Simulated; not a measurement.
Single-point calculation of InGaP2

- system: InGaP2 (4 atoms in the cell)
- method: DFT, r2SCAN, plane waves, PAW, no spin polarisation

The structure derives from a Materials Project entry. Some settings of this run were made unusual or wrong on purpose.

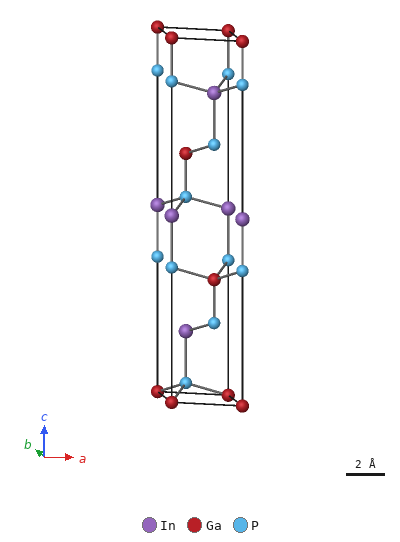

Figure 1. The structure as given in the input (ball-and-stick view of the cell 3 times as large as that of the calculation, set on its symmetry axes, seen slightly off an axis).

**Input file**
```yaml
crystal:
  lattice:
    - [2.0068946197, 1.1586811489, 6.5882293306]
    - [-2.0068946197, 1.1586811489, 6.5882293306]
    - [0.0, -2.3173622979, 6.5882293306]
  atoms:
    - { symbol: In, position: [0.4879573522, 0.4879573522, 0.4879573522] }
    - { symbol: Ga, position: [0.0002391301, 0.0002391301, 0.0002391301] }
    - { symbol: P, position: [0.1193019153, 0.1193019153, 0.1193019153] }
    - { symbol: P, position: [0.6298517815, 0.6298517815, 0.6298517815] }
basis:
  ecutwfc: 500
  ecutrho_ratio: 2
kpoints:
  mp_grid: { grid: [12, 12, 12] }
hamiltonian:
  xc: r2scan
scf:
  occupations: { method: gaussian, width: 0.05 }
  max_iter: 60
output:
  forces: true
  eigenvalues: true
  stress: true
```

Hardware: 1 thread of Intel Xeon (Granite Rapids), 32 GiB of memory available, shared host.

Launch command:
```bash
dft run input.yaml --threads 1 --pin off --max-ram 2560MiB --backend cpu --events-out ev --progress --plain --runs-dir out
```

**The program's output**
```
Warning: basis.ecutrho_ratio = 2 (ecutrho = 1000 eV) is below the records' recommended 2000 eV
settings of this run that can trade accuracy for cost: basis.ecutrho_ratio < 4. Do not mix this run's numbers with those of runs without the same settings; the input reference describes each key
basis.fft_grid_basis auto: the FFT boxes are laid along the combinations [[1, 0, -1], [0, 1, -1], [0, 0, 1]] of the cell's own vectors, 4.014, 4.014 and 6.984 Å long. The dense box has 30×30×48 points. Along the cell's own vectors, as sized, it would have 48×48×48, 2.56 times as many. Of the 6 symmetry operations that the crystal satisfies within crystal.symmetry.tolerance (time reversal apart; of a slab, those that keep its plane) the dense box along the cell's own vectors carries 6, and the one as laid loses 4 of those. basis.fft_grid_basis: typed keeps the cell's own vectors: state it where this run's energies or levels are differenced outside the engine with another run's, or held beside a run that keeps those vectors.
Engine: dft, x86_64-unknown-linux-gnu
Pseudopotentials: kind: paw
Pseudopotential: In, paw, valence charge 13, recommended cutoff 500 eV (meta_gga), In.paw
Pseudopotential: Ga, paw, valence charge 13, recommended cutoff 500 eV (meta_gga), Ga.paw
Pseudopotential: P, paw, valence charge 5, recommended cutoff 500 eV (meta_gga), P.paw
Functional definition: r2SCAN
  parameter k0 = 0.174
  parameter k1 = 0.065
  parameter a1 = 4.9479
  exchange = r2scan_x(k0 = k0, k1 = k1, a1 = a1)
  correlation = r2scan_c
Crystal: 4 atoms, lattice volume = 91.920 Å³
Basis set: ecut = 500 eV, 2383 PW (Γ), FFT grids on a1−a3, a2−a3, a3, exchange–correlation on 120×120×192 points (64 copies of the dense FFT grid, shifted against one another)
Bands: 22, of which v1, the nominal top of the filled ones, is band 18 counted from 1 (17 counted from 0)
Symmetry: 6 space group operations
Space group: R3m (ITA 160), of the structure as read, at distance tolerance 4.5e-5 Å
k-points: 189 of 1728 (time reversal used)
Non-local potential: In, projectors of the file, l = 0: 2, l = 1: 2, l = 2: 2, l = 3: 2
Non-local potential: Ga, projectors of the file, l = 0: 2, l = 1: 2, l = 2: 3, l = 3: 1
Non-local potential: P, projectors of the file, l = 0: 2, l = 1: 2, l = 2: 2
PAW form: soft (Blöchl's): semilocal exchange-correlation on the pseudo side does not see the compensation charge
PAW frozen core: In, regenerated for the run's functional (the file was generated under x = pbe(κ = 0.804, μ = 0.2195149727645171), c = pbe(β = 0.06672455060314922))
PAW frozen core: Ga, regenerated for the run's functional (the file was generated under x = pbe(κ = 0.804, μ = 0.2195149727645171), c = pbe(β = 0.06672455060314922))
PAW frozen core: P, regenerated for the run's functional (the file was generated under x = pbe(κ = 0.804, μ = 0.2195149727645171), c = pbe(β = 0.06672455060314922))
PAW one-centre angular grid: In, 590 points (default); XC on 289 of its mesh's 2783 points in the sphere
PAW one-centre angular grid: Ga, 590 points (default); XC on 160 Gauss nodes
PAW one-centre angular grid: P, 302 points (default); XC on 160 Gauss nodes
Initial density: superposition of atomic densities (neutral atoms: chi_scale 0, normalization atom), corrected by the library's trained network
Initial wavefunctions: pseudopotential atomic-orbital guess
Functional: x = r2scan, c = r2scan; τ floored in thin density (d = 2e-4 eV/Å³)
SCF iter   1: F=—  HF=-10921.769676 eV  |F-HF|=—  |Δ(HF+E_count)|=         —  Δρ=7.53e-3  dr2=3.46e-2  dr2_τ=2.04e-2  ethr=1.77e-3  ⟨swp⟩=6.4  Hψ=21811  notcnv=0
preconditioner: auto → Resta (q_TF=auto, 2.334 Å⁻¹)  ε∞=3.6  [insulator: Δε(μ)=1.144 eV  Ē_g=14.364 eV  σ=0.050 eV  W_gap=1.00  n_scr=22 (ndim 8)  ℏωp=23.2 eV  f_vac=0.027  D(μ)=0.00/eV (n_scr^D=0)  ε∞_Penn≈3.6]
SCF iter   2: F=—  HF=-10921.785510 eV  |F-HF|=—  |Δ(HF+E_count)|=   1.58e-2  Δρ=2.35e-3  dr2=3.14e-3  dr2_τ=8.93e-5  ethr=9.61e-5  ⟨swp⟩=2.6  Hψ=10036  notcnv=0
SCF iter   3: F=—  HF=-10921.785542 eV  |F-HF|=—  |Δ(HF+E_count)|=   3.23e-5  Δρ=1.62e-3  dr2=1.27e-3  dr2_τ=1.79e-6  ethr=8.72e-6  ⟨swp⟩=2.0  Hψ=7242  notcnv=0
SCF iter   4: F=—  HF=-10921.785815 eV  |F-HF|=—  |Δ(HF+E_count)|=   2.73e-4  Δρ=3.20e-4  dr2=1.03e-4  dr2_τ=1.01e-6  ethr=3.53e-6  ⟨swp⟩=2.4  Hψ=7283  notcnv=0
SCF iter   5: F=—  HF=-10921.785843 eV  |F-HF|=—  |Δ(HF+E_count)|=   2.81e-5  Δρ=7.90e-5  dr2=7.31e-6  dr2_τ=5.43e-8  ethr=2.85e-7  ⟨swp⟩=2.0  Hψ=7154  notcnv=0
SCF iter   6: F=—  HF=-10921.785848 eV  |F-HF|=—  |Δ(HF+E_count)|=   5.05e-6  Δρ=1.68e-5  dr2=6.21e-7  dr2_τ=2.06e-8  ethr=2.03e-8  ⟨swp⟩=2.8  Hψ=9004  notcnv=0
SCF iter   7: F=-10921.785848 eV  HF=-10921.785848 eV  |F-HF|=1.09e-8  |Δ(HF+E_count)|=   8.96e-8  Δρ=5.30e-6  dr2=3.30e-8  dr2_τ=5.14e-10  ethr=2.78e-10  ⟨swp⟩=8.7  Hψ=22642  notcnv=0
SCF 1 converged in 7 iterations: F = -10921.785848 eV  dr2 = 3.30e-8
  greatest PAW one-centre occupation: 0.994 electrons in one spin orbital (limit 2), on the Ga atom at site 1 (counted from 0), in its partial waves of l = 2
SCF converged after 7 iterations
Free energy (F): -10921.785848 eV
Harris-Foulkes:  -10921.785848 eV  (|F-HF|=1.09e-8)
Internal energy: -10921.785848 eV  (E = F + TS)
E sigma→0 (E₀):  -10921.785848 eV
Fermi energy:    7.508978 eV
--- Per-component energies (eV) ---
  E_band       = -135.369917
  E_kinetic    = 498.770726
  E_local      = -3669.340964  (includes V_loc(G=0)·N_el)
  E_nonlocal   = 862.365653
  E_hartree    = 1604.320777
  E_xc         = -379.891835
  E_vxc        = -295.951576  (∫ρ·V_xc dr)
  E_paw        = -7341.530494  (= ΣΔE_a)
  E_vpaw       = -756.082462  (= ΣTr[D̂ρ^β])
  E_aug_tail   = -0.025964  (compensation charges beyond the density's cutoff)
  E_vtau       = 16.257390  (kinetic-family band-sum trace: ∫τ·v_τ [+ j·A + Jᵃ·Aᵃ] dr)
  E_ewald      = -2496.584539
  E_core_change = 0.130792  (= ΣΔE_core)
  E_smearing   = -0.000000  (= −TS)
  E_closure    = 0.000000  (closes the sum)
  Σ components = -10921.785848   (vs F -10921.785848, Δ=0.00e0)
--- Forces (eV/Å), atoms counted from 1 ---
  atom   1  In     0.00000000    -0.00000000     1.93996457
  atom   2  Ga     0.00000000     0.00000000    -0.49941791
  atom   3  P     -0.00000000     0.00000000    -0.71845309
  atom   4  P     -0.00000000     0.00000000    -0.72212029
  max |Σ_I F_I| component: 2.67e-5 eV/Å
--- Stress (GPa, compression-positive) ---
        3.146676       0.000000       0.000000
        0.000000       3.146676       0.000000
        0.000000       0.000000      -1.615224
  P = ⅓ Tr σ = 1.5594 GPa (15.594 kbar)
--- Band table (eV; the first three rows and the last of 189) ---
  k-point 0: bands = ["-8.3442", "-8.2821", "-8.2821", "-8.1797", "-8.1274", "-8.1274", "-8.0583", "-8.0583", "-8.0321", "-8.0321", "-5.7723", "-3.8195", "0.7545", "5.5722", "5.5722", "6.6006", "6.6006", "6.9001", "8.1178", "8.5434", "10.8151", "11.1086"]
  k-point 1: bands = ["-8.3677", "-8.2750", "-8.2610", "-8.1776", "-8.1298", "-8.1253", "-8.0594", "-8.0580", "-8.0352", "-8.0321", "-5.6914", "-3.7647", "0.8030", "5.0073", "5.4634", "5.8700", "6.4392", "6.8168", "8.6978", "9.0286", "10.8046", "11.2053"]
  k-point 2: bands = ["-8.4096", "-8.2557", "-8.2280", "-8.1703", "-8.1351", "-8.1195", "-8.0625", "-8.0571", "-8.0430", "-8.0315", "-5.4538", "-3.6079", "0.9170", "3.9959", "4.6679", "5.1941", "6.0587", "6.5042", "9.3779", "9.6901", "10.6033", "11.5376"]
  k-point 188: bands = ["-8.3322", "-8.2799", "-8.2799", "-8.1990", "-8.1252", "-8.1252", "-8.0587", "-8.0587", "-8.0363", "-8.0363", "-5.3664", "-4.5823", "2.7075", "3.7875", "5.8014", "5.8014", "6.2397", "6.2397", "8.5319", "9.1038", "11.6100", "11.6100"]
settings of this run that can trade accuracy for cost: basis.ecutrho_ratio < 4. Do not mix this run's numbers with those of runs without the same settings; the input reference describes each key
```

**Outcome**

```tsv
quantity	value
outcome	converged
space group (tolerance 0.01 Å)	R3m (160)
electrons treated	36
free energy	−10921.7858 eV
Fermi energy	7.509 eV
gap on the k-point mesh	1.22 eV
pressure	1.56 GPa
largest force (length of the vector)	1.940 eV/Å
wall time	34 s
peak memory	0.81 GiB
```

**Notes**

The input was spoiled on purpose: a density cutoff below the usual four times the waves' (`basis.ecutrho_ratio`). It hardly changed the energy here: the run converged to that of the sound run within 1 meV per atom. Warnings of the run: the cutoff is below the recommended one.
